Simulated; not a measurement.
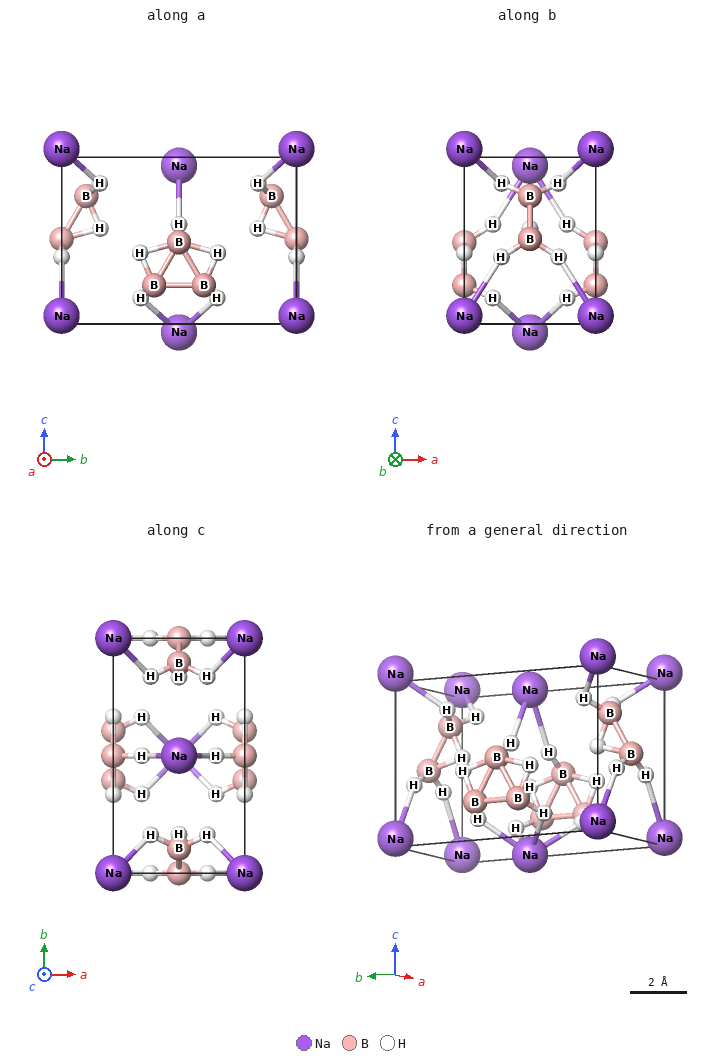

Shown here is a ball-and-stick view of the crystal, taken along the a axis, along the b axis, along the c axis and from a general direction. The parallelepiped is the conventional unit cell.

Find the formula by counting the atoms in the cell.

Answer. NaB3H8. The cell holds 2 Na, 6 B, 16 H, counting shared atoms by their share.

Which of the Bravais lattices applies?

Answer. Primitive orthorhombic.

It goes back to a structure listed in the Materials Project. Earlier steps of the study may have refined or changed the cell and positions. The program was used for an electronic-structure calculation on it.

The run behind this (24 atoms in its input) needed 35 s of wall time on one thread of Arm Neoverse V2. The host was shared with other jobs. The program was a development build.
